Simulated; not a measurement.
The structure in question:

```xyz
12
Lattice="5.2600 0.0000 0.0000 0.0000 5.0680 0.0000 0.0000 0.0000 5.0770" Properties=species:S:1:pos:R:3 pbc="T T T"
Zr    5.1022    1.1808    3.8078
Zr    0.1578    3.8872    1.2693
Zr    2.4722    3.8872    3.8078
Zr    2.7878    1.1808    1.2693
O     3.3611    2.1894    4.5388
O     1.8989    2.8786    2.0003
O     0.7311    2.8786    4.5388
O     4.5289    2.1894    2.0003
O     4.0555    4.8805    0.0000
O     1.2045    0.1875    2.5385
O     1.4255    0.1875    0.0000
O     3.8345    4.8805    2.5385
```

### What crystal do these data define?

The formula is ZrO2. The structure has Pca2_1 (No. 29) symmetry and a primitive orthorhombic lattice. The cell has 12 atoms, namely 4 Zr, 8 O. The Zr atoms are each bonded to seven O at 2.05 to 2.26 Å. O takes two kinds of site: 4a with three Zr at 2.05 to 2.15 Å; 4a with four Zr in a distorted tetrahedral arrangement at 2.11 to 2.26 Å. Some metal-metal contacts may not be counted. The bonds build a three-dimensional framework.

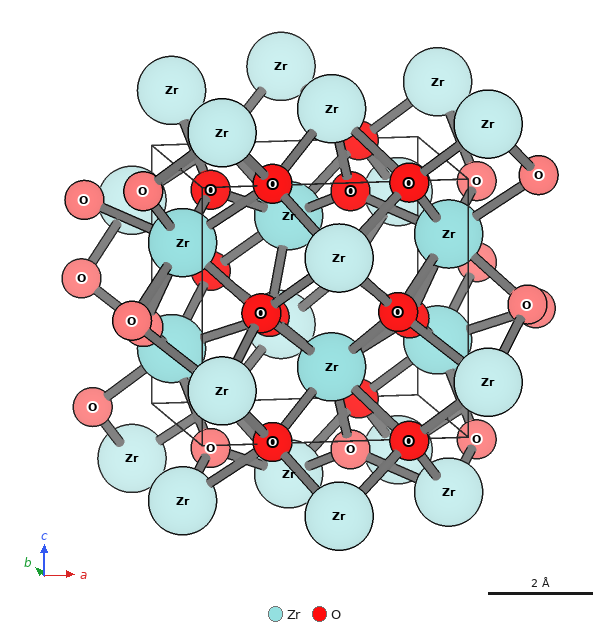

The image is a ball-and-stick drawing of a crystal, viewed slightly off an axis. The conventional unit cell is outlined; an atom on or near a face, edge or corner is repeated at each equivalent position. Every bond is drawn to its end, so some atoms lie outside the box, in fainter colours. Colours: zirconium light teal, oxygen red.

The cell started as a structure as deposited in the Crystallography Open Database. Earlier steps of the study may have refined or changed the cell and positions. A calculation with the program used it as input.

At this level of theory the cell isn't at rest (compressed, at 6 GPa), so its distances can differ from those at equilibrium, the more so the softer the solid.

Time and hardware: the PBE single point behind this (12 atoms in its input) needed 11 s (wall time) on one thread of Intel Xeon Platinum 8488C (Sapphire Rapids), with a peak memory of 0.5 GiB. Launch command: `dft run input.yaml --threads 1 --pin off --max-ram 2560MiB --backend cpu --events-out ev --progress --plain --runs-dir out`. The host was shared with other jobs. The program was a development build.
